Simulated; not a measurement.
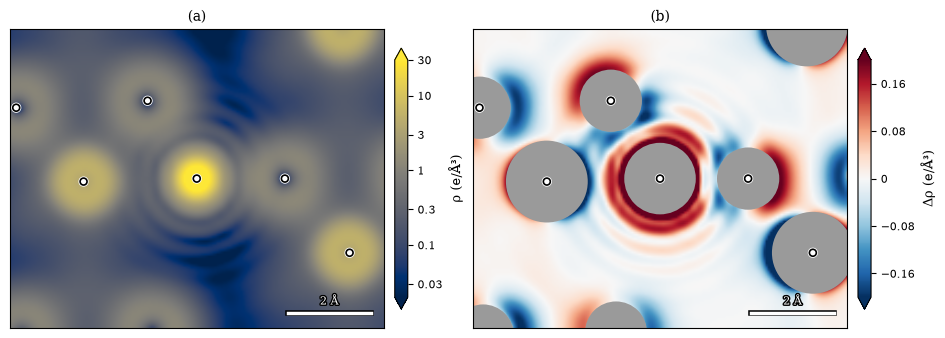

A point defect in WS2, in a 48-site supercell (relaxed): (a) valence pseudo-density and (b) its difference from the perfect crystal, on a plane through the defect site (centre) and two of its neighbours; periodic copies of the defect may show near the edges. Circles mark nuclei; grey discs cover the cores in (b).

Host space group R3m; k mesh 2×1×1, Gaussian smearing of 0.05 eV; spin-polarised. Periodic copies of the defect are only 6.3 Å apart, so its states may overlap. The defect started at one place with small seeded moments; other sites and spin states weren't tried.

All numbers below come from an electronic-structure code, DFT PBE, scalar-relativistic, plane waves, PAW.

> Which defect is it: a sulfur vacancy, interstitial Cu or a tungsten vacancy?

Interstitial Cu: the cell holds an extra atom off the host sites. Counted by group (filled d shells left out), the cell holds 1 valence electron more than the perfect one, and no moment. The electron count is odd, yet no moment remains: both spins share partly filled bands (by smearing, or filled at some k-points only), which isn't shown to be the ground state.

Time and hardware: 3 timed runs behind this (inputs of 48 to 49 atoms) took 12 s to 8.3 min of wall time each, on 4 threads of Arm Neoverse N1. Launch command: `dft run input.yaml --threads 4 --pin off --max-ram 10240MiB --backend cpu --events-out ev --progress --plain --runs-dir out`. The machines were shared, so the times are rough. The program was a development build.
